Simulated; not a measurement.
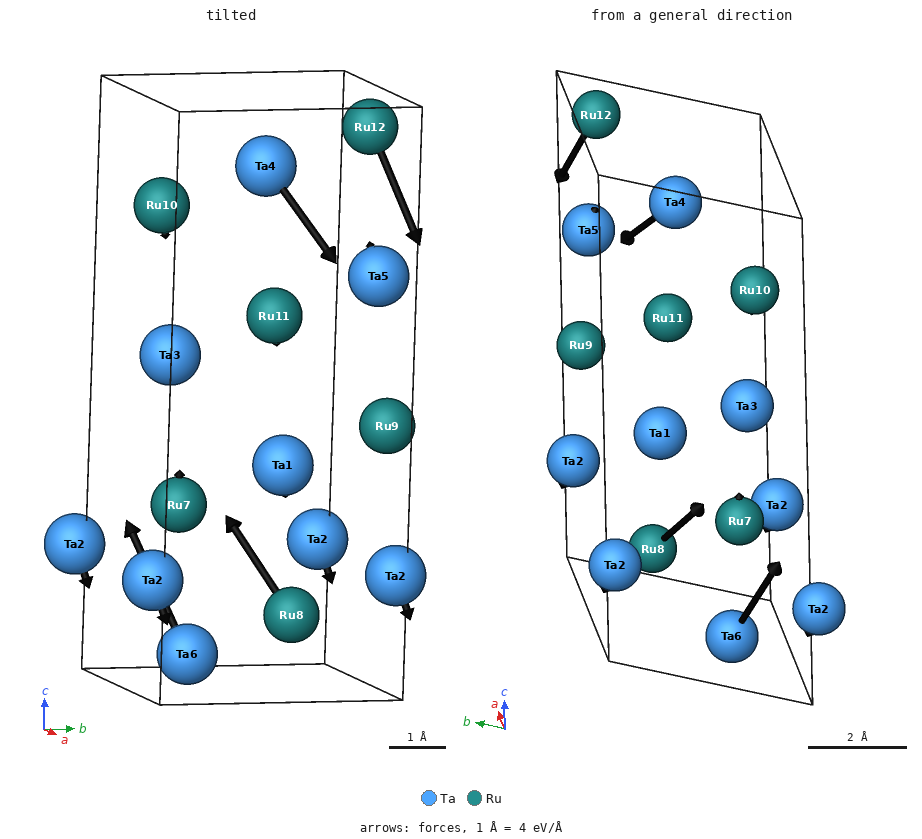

Crystal structure, spheres-only style, seen slightly off an axis and from a general direction. The simulation cell is outlined; an atom on or near a face, edge or corner is repeated at each equivalent position. The arrows are the computed forces on the atoms.

System: TaRu. Run with an electronic-structure code, DFT PBEsol, scalar-relativistic, plane waves, PAW and these settings: a basis cut at 420 eV, Brillouin-zone sampling on a 15×15×6 mesh, Gaussian smearing of 0.15 eV, no spin polarisation.

### Has this structure been optimised to equilibrium?

No. The atoms still feel forces of up to about 8.7 eV/Å, far above a usual threshold of 0.01 to 0.03 eV/Å.

Its origin is a structure as deposited in the Crystallography Open Database. The cell was then strained or its atoms displaced on purpose. A calculation with the program used it as input.

Time and hardware: the PBEsol single point behind this (12 atoms in its input) took 4 min of wall time on 2 threads of Intel Xeon 6975P-C (Granite Rapids), with a peak memory of 4.2 GiB. The host was shared, and the program was a development build.
